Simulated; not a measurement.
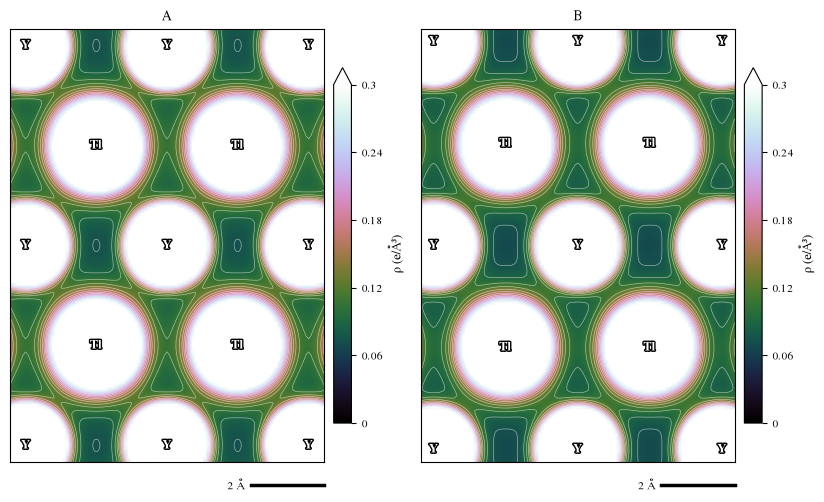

YTl. The valence charge density (pseudo) of two cells that differ in size, on the (110) plane of each (indices in the axes of the calculation cell), at one length scale and on one colour scale; one has 28.7 and the other 30.4 Å³ an atom.

Space group Pm-3m.

The calculation used DFT r2SCAN, scalar-relativistic, plane waves, PAW.

Core electrons are frozen (PAW), and the valence fields are smoothed inside the atomic spheres.

Which panel shows the smaller cell, and what does the compression change?

Panel A is the smaller cell, by 6 % in volume. From the larger cell to the smaller, the shortest Y–Tl contact goes from 3.41 to 3.34 Å, and the density at its midpoint from 0.12 to 0.13 e/Å³; the pressure goes from −5 to −3.1 GPa.

Timing: of two timed runs behind this (r2SCAN single point; inputs of 2 atoms), the shorter needed 19 s of wall time and the longer 20 s, on one thread of Arm Neoverse V1. The hosts were shared, so the times are rough. The program was a development build.
